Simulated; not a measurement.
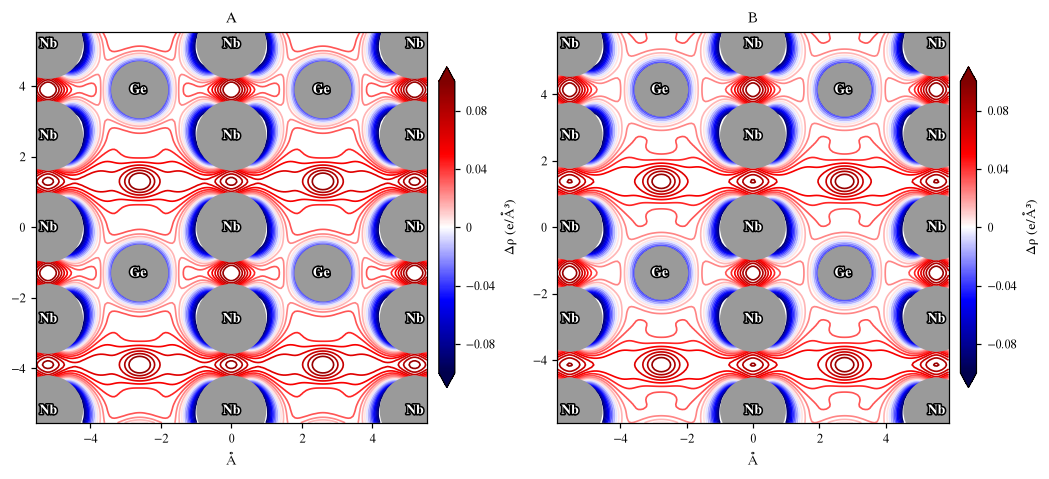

Nb6AlGe: deformation density on the (001) plane of the conventional cell at two volumes, with the same fractional coordinates and one colour scale. Grey discs cover the cores.

Space group Pm-3. The cell comes from a database of computed structures, not from a measurement.

Method: DFT PBE, scalar-relativistic, plane waves, PAW.

### How do the two volumes compare, and how does the bonding charge respond?

B is the larger cell: B has 120 % of the volume of A. From A to B, Nb–Nb goes from 2.60 to 2.76 Å, and Δρ at its midpoint from +0.095 to +0.091 e/Å³. From A to B, Ge–Nb goes from 2.90 to 3.09 Å, and Δρ at its midpoint from +0.008 to +0.009 e/Å³. The pressure is −2 GPa in A and −21 GPa in B. The rearranged charge is 0.36 e an atom in A and 0.39 e in B.

Run times: 55 s (base cell) and 61 s (scaled cell), on 2 threads of Arm Neoverse N1 (shared host).
